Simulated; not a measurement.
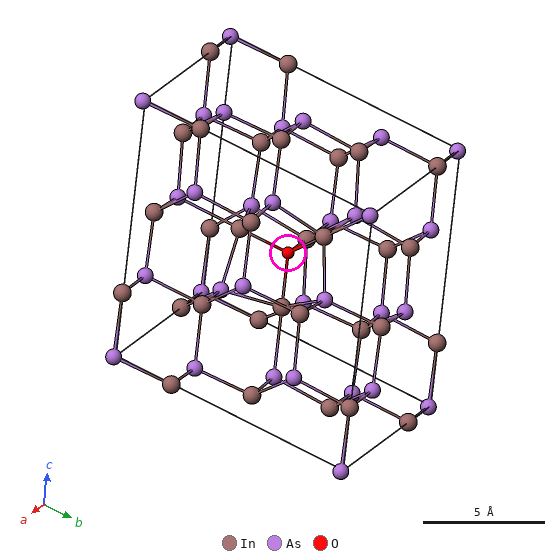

Structure drawing (ball-and-stick), viewed slightly off an axis. The frame is the supercell; atoms at its boundary are shown with their periodic copies. The host is InAs, in a cell of 32 sites, and the cell is neutral. A ring marks the defect's site.

Question: Name the defect and give its surroundings.

Answer: An interstitial oxygen atom. It is bonded to four In in a tetrahedral arrangement at about 2.3 Å.

The atoms were relaxed in the host's cell with DFT PBE, scalar-relativistic, plane waves, PAW.

Time and hardware: the PBE relaxation behind this took 73 s of wall time on 4 threads of AMD EPYC 9R45 (Zen 5). Shared machine; development build.
